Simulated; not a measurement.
**Ti: single-point calculation (part 2 of 2)**

Ti (slab, 16 atoms in the cell); DFT PBEsol, scalar-relativistic, plane waves, PAW, no spin polarisation; cutoff 420 eV, 9×9×1 k-mesh, Gaussian smearing of 0.1 eV. The structure derives from a Materials Project entry. It belongs to a series of runs on one base structure; here: repeats removed: -2.

Geometry of the input (Å; fractional positions):
```
4.5153  0.0000  0.0000
-2.2576  3.9104  0.0000
0.0000  0.0000  28.9940
Ti 0.0000  0.0000  0.2587
Ti 0.3333  0.6667  0.3069
Ti 0.6667  0.3333  0.3069
Ti 0.0000  0.0000  0.3552
Ti 0.3333  0.6667  0.4035
Ti 0.6667  0.3333  0.4035
Ti 0.0000  0.0000  0.4517
Ti 0.3333  0.6667  0.5000
Ti 0.6667  0.3333  0.5000
Ti 0.0000  0.0000  0.5483
Ti 0.3333  0.6667  0.5965
Ti 0.6667  0.3333  0.5965
Ti 0.0000  0.0000  0.6448
Ti 0.3333  0.6667  0.6931
Ti 0.6667  0.3333  0.6931
Ti 0.0000  0.0000  0.7413
```

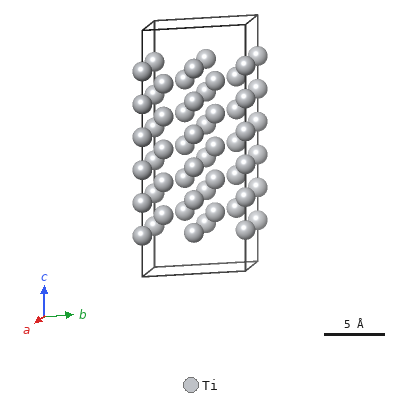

The structure (spheres-only view of the 1 × 2 repeat of the cell, with the vacuum cut short, seen slightly off an axis).

Output, continued:
```
  k-point 0: bands = ["-51.3168", "-51.3168", "-50.8766", "-50.8736", "-50.8126", "-50.7721", "-50.6920", "-50.6920", "-50.5956", "-50.5817", "-50.5654", "-50.4943", "-50.4943", "-50.4039", "-50.3826", "-50.3608", "-27.7930", "-27.7929", "-27.6351", "-27.6351", "-27.6351", "-27.6351", "-27.3106", "-27.3106", "-27.3053", "-27.3053", "-27.3052", "-27.3052", "-27.3019", "-27.3019", "-27.2803", "-27.2434", "-27.2434", "-27.2419", "-27.2187", "-27.2187", "-27.1936", "-27.1936", "-27.1927", "-27.1900", "-27.1900", "-27.1689", "-27.1689", "-27.1632", "-27.0523", "-27.0443", "-27.0215", "-26.9869", "-26.9186", "-26.8719", "-26.8595", "-26.7397", "-26.7205", "-26.6699", "-26.6699", "-26.6699", "-26.6699", "-26.6280", "-26.5642", "-26.5642", "-26.5575", "-26.5575", "-26.5491", "-26.5491", "-0.3205", "0.1518", "0.9023", "1.8080", "2.7382", "3.5558", "3.5558", "3.7437", "3.8216", "3.8216", "3.8624", "4.0173", "4.0173", "4.0742", "4.1566", "4.1566", "4.2472", "4.2472", "4.3094", "4.4022", "4.4022", "4.4461", "4.5971", "4.6908", "4.6908", "4.7137", "4.7137", "4.9497", "4.9497", "5.3041", "5.3041", "5.3225", "5.3225", "5.8974", "6.1941", "6.2222", "6.5615", "6.6745", "6.8100", "6.8100", "6.8746", "6.8746", "6.8975", "6.8975", "6.9200", "6.9200", "6.9249", "6.9249", "6.9599", "6.9599", "6.9915", "6.9915"]
  k-point 1: bands = ["-51.3166", "-51.3166", "-50.8747", "-50.8719", "-50.8108", "-50.7715", "-50.6878", "-50.6878", "-50.5923", "-50.5774", "-50.5603", "-50.5000", "-50.4999", "-50.4096", "-50.3883", "-50.3664", "-27.7945", "-27.7943", "-27.6403", "-27.6403", "-27.6399", "-27.6399", "-27.3660", "-27.3578", "-27.3562", "-27.3508", "-27.3062", "-27.3011", "-27.2852", "-27.2779", "-27.2727", "-27.2614", "-27.2493", "-27.2460", "-27.2090", "-27.1897", "-27.1717", "-27.1682", "-27.1593", "-27.1569", "-27.1548", "-27.1532", "-27.1365", "-27.1250", "-27.0492", "-27.0492", "-27.0131", "-26.9918", "-26.9142", "-26.8765", "-26.8597", "-26.7439", "-26.7251", "-26.6863", "-26.6841", "-26.6662", "-26.6662", "-26.6318", "-26.5762", "-26.5741", "-26.5717", "-26.5583", "-26.5546", "-26.5488", "-0.1731", "0.2924", "1.0293", "1.9097", "2.7826", "3.5921", "3.5984", "3.7566", "3.8404", "3.8682", "3.8727", "3.9367", "4.0663", "4.0664", "4.1097", "4.2002", "4.2014", "4.2881", "4.2919", "4.4415", "4.4663", "4.5233", "4.5280", "4.5527", "4.6888", "4.7234", "4.7302", "4.8391", "5.0523", "5.2186", "5.2241", "5.3979", "5.4558", "6.0031", "6.2542", "6.2765", "6.5430", "6.6692", "6.7259", "6.8067", "6.8250", "6.8354", "6.8371", "6.8513", "6.8629", "6.8742", "6.8955", "6.9022", "6.9278", "6.9580", "6.9900", "7.0086"]
  k-point 2: bands = ["-51.3160", "-51.3160", "-50.8701", "-50.8678", "-50.8065", "-50.7700", "-50.6756", "-50.6755", "-50.5822", "-50.5647", "-50.5456", "-50.5160", "-50.5159", "-50.4257", "-50.4043", "-50.3823", "-27.7994", "-27.7992", "-27.6539", "-27.6539", "-27.6463", "-27.6463", "-27.4253", "-27.4053", "-27.3835", "-27.3786", "-27.3485", "-27.3325", "-27.3197", "-27.3022", "-27.2858", "-27.2382", "-27.2365", "-27.2048", "-27.1900", "-27.1688", "-27.1500", "-27.1225", "-27.1109", "-27.1064", "-27.0955", "-27.0914", "-27.0744", "-27.0600", "-27.0551", "-27.0381", "-27.0033", "-26.9788", "-26.9034", "-26.8885", "-26.8536", "-26.7554", "-26.7470", "-26.7330", "-26.7115", "-26.6575", "-26.6575", "-26.6427", "-26.6362", "-26.6171", "-26.6024", "-26.5488", "-26.5470", "-26.5427", "0.2537", "0.6991", "1.3949", "2.1985", "2.9190", "3.5381", "3.6224", "3.7159", "3.7719", "3.8599", "4.0009", "4.0024", "4.0195", "4.0650", "4.0814", "4.0892", "4.1114", "4.1963", "4.3236", "4.4238", "4.4764", "4.5525", "4.6056", "4.6670", "4.7286", "4.8366", "4.8414", "4.8673", "5.1103", "5.1343", "5.2551", "5.6312", "5.7823", "6.0416", "6.2937", "6.3643", "6.5133", "6.5222", "6.5432", "6.5951", "6.6048", "6.6441", "6.6495", "6.6544", "6.7060", "6.7551", "6.7746", "6.8155", "6.8415", "6.8846", "6.8926", "6.9291"]
  k-point 11: bands = ["-51.3146", "-51.3146", "-50.8608", "-50.8594", "-50.7974", "-50.7671", "-50.5997", "-50.5997", "-50.5996", "-50.5996", "-50.5103", "-50.5103", "-50.4879", "-50.4879", "-50.4651", "-50.4651", "-27.8254", "-27.8250", "-27.6473", "-27.6473", "-27.6473", "-27.6473", "-27.4532", "-27.3918", "-27.3720", "-27.3609", "-27.3589", "-27.3589", "-27.3586", "-27.3586", "-27.3275", "-27.3020", "-27.3020", "-27.2959", "-27.2959", "-27.0683", "-27.0571", "-27.0416", "-27.0416", "-27.0301", "-27.0301", "-26.9740", "-26.9554", "-26.9554", "-26.9546", "-26.9546", "-26.9342", "-26.9342", "-26.8589", "-26.8578", "-26.8578", "-26.8387", "-26.8387", "-26.8382", "-26.8382", "-26.7983", "-26.7983", "-26.6980", "-26.6980", "-26.6124", "-26.6124", "-26.5165", "-26.5015", "-26.4856", "2.3133", "2.6119", "2.6504", "2.6504", "2.9480", "2.9767", "3.0095", "3.0095", "3.5001", "3.5001", "3.6684", "3.7390", "3.9260", "3.9260", "4.1679", "4.1679", "4.5348", "4.5654", "4.7288", "4.7288", "5.0195", "5.0858", "5.0858", "5.2467", "5.2467", "5.3254", "5.3254", "5.4396", "5.4396", "5.5692", "5.5692", "5.6821", "5.6861", "5.6861", "5.6919", "5.8527", "5.8527", "5.8797", "5.9289", "5.9695", "5.9695", "6.0598", "6.0598", "6.1801", "6.1801", "6.2830", "6.4180", "6.4180", "6.7119", "6.7119", "6.8794", "6.8794"]
```

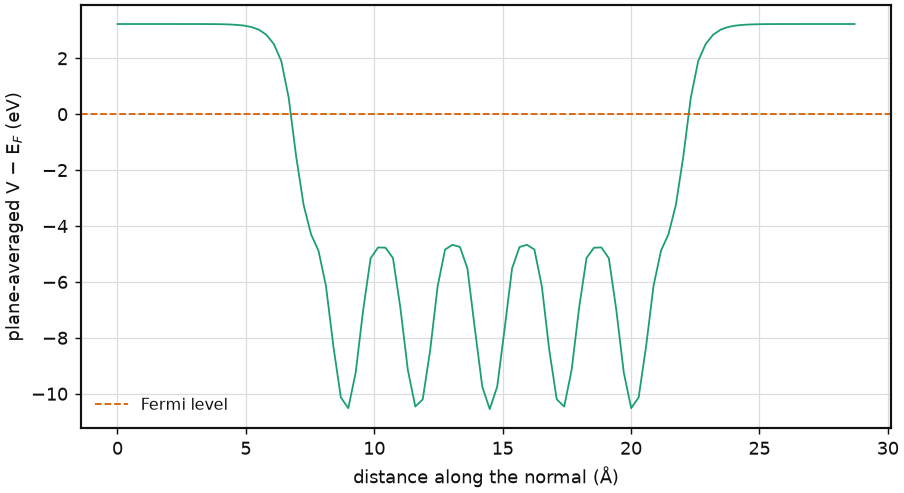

Plane average of the electrostatic potential energy of an electron across the cell, from the Fermi level. The vacuum level lies 3.22 eV above the Fermi level.

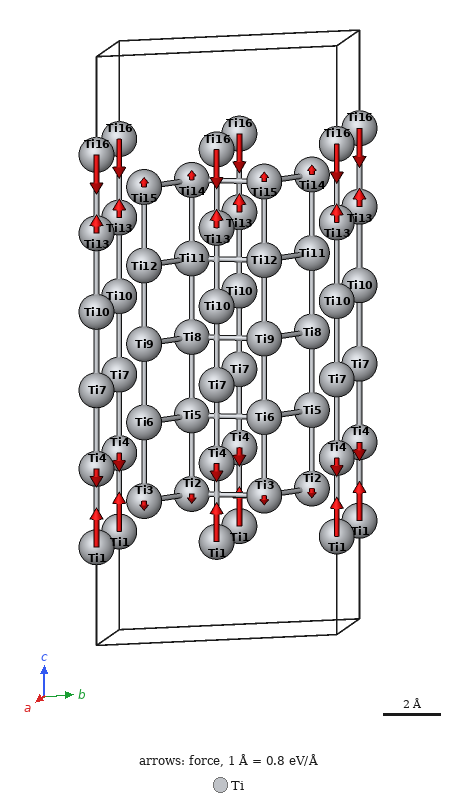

Forces on the atoms as red arrows (ball-and-stick view of the 1 × 2 repeat of the cell, with the vacuum cut short, seen slightly off an axis; atoms are numbered from 1 in the order of the input); the smallest are left out. The largest act on Ti1, Ti16 (1.15 eV/Å); Ti4, Ti13 (0.55 eV/Å). The geometry is not a stationary point of this energy.

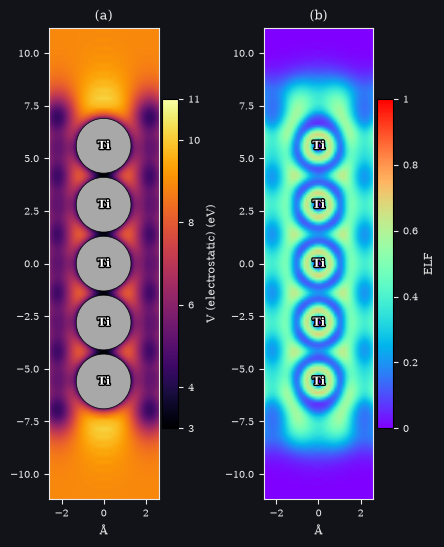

(a) electrostatic potential (local pseudopotential plus Hartree) felt by an electron; (b) ELF on the (100) plane of the calculation cell, a cut from vacuum to vacuum. Grey discs, where drawn, cover atomic cores. The section cuts through Ti sites. Ti–Ti (2.80 Å): the ELF is about 0.20 at the midpoint (no localised pair between them). The strong features right at Ti lie inside the PAW spheres (semicore, d or f shells) and say nothing about bonding. The plotted fields are those of the smooth pseudo-waves, so they aren't physical inside the PAW spheres.

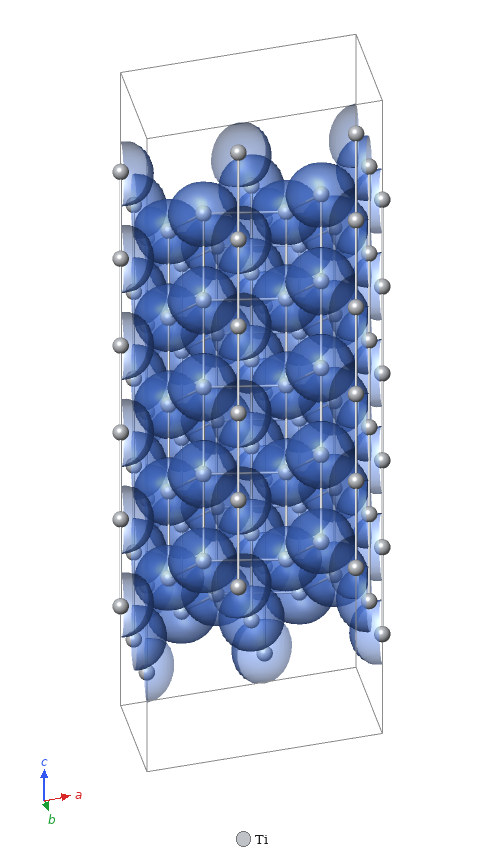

Isosurface of the valence charge density (pseudo) at 0.3 e/Å³ (blue), seen at an oblique angle. Sticks mark near contacts. At this value the density breaks into separate islands; it holds about 80 % of the electrons treated as valence (semicore included). It is pinched off along the Ti–Ti (2.61 Å) and Ti–Ti (2.80 Å) contacts. On the grid the lowest density along these lines, outside the cores, is 0.22 e/Å³ (Ti–Ti, 2.61 Å) and 0.21 e/Å³ (Ti–Ti, 2.80 Å).

Timing: the PBEsol single point behind this (16 atoms in its input) took 2 min of wall time on one thread (processor not recorded). The command was `dft run input.yaml --threads 1 --pin off --max-ram 3072MiB --backend cpu --events-out ev --progress --plain --runs-dir out`. The program was a development build.
